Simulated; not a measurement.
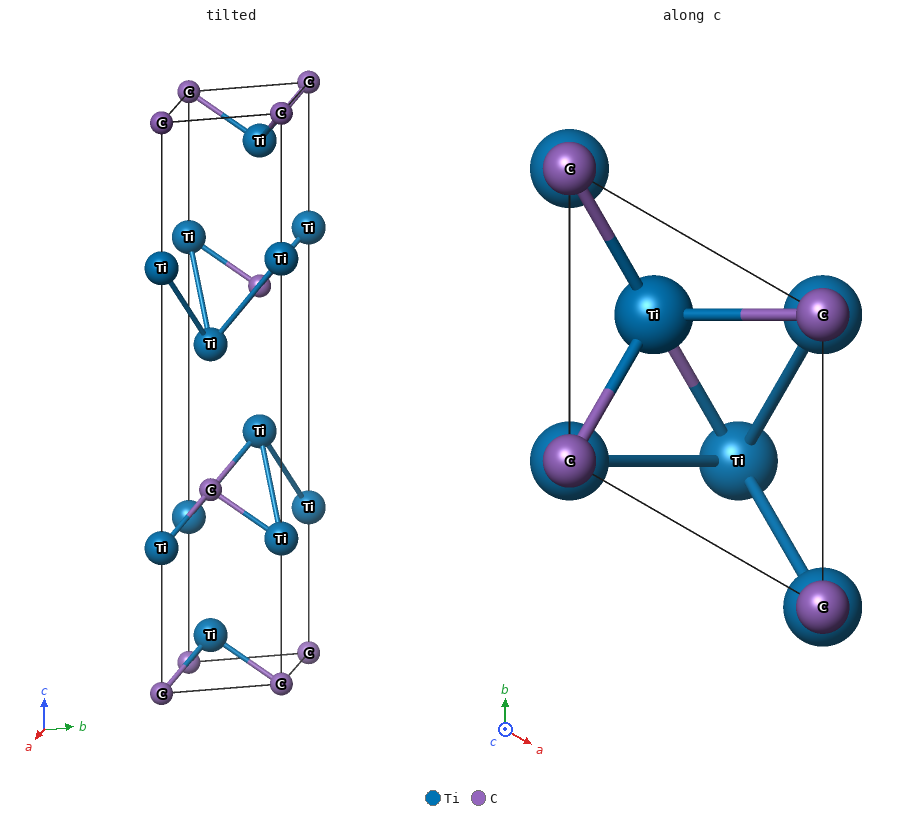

Crystal structure, ball-and-stick style, seen slightly off an axis and along the c axis. The wireframe shows the conventional unit cell.

Ti2C, space group R-3m (No. 166), a = 3.08 Å, b = 3.08 Å, c = 14.46 Å, α = 90.00°, β = 90.00°, γ = 120.00°.

Calculation details: DFT r2SCAN, scalar-relativistic, plane waves, PAW; E_cut = 500 eV, k-points about 0.20 Å⁻¹ apart, Gaussian smearing of 0.15 eV, no spin polarisation.

### What does the calculation say: metal or gapped?

A metal: bands cross the Fermi level.

### How far is the cell from zero pressure?

The computed pressure is 0.1 GPa, close to zero.

Its origin is a structure listed in the Materials Project. Earlier steps of the study may have refined or changed the cell and positions. The program was used for an electronic-structure calculation on it.

A run of the r2SCAN single point behind this (3 atoms in its input) needed 29 s (wall time) on one thread of AMD EPYC (Zen 3), with a peak memory of 0.54 GiB. The host was shared, and the program was a development build.
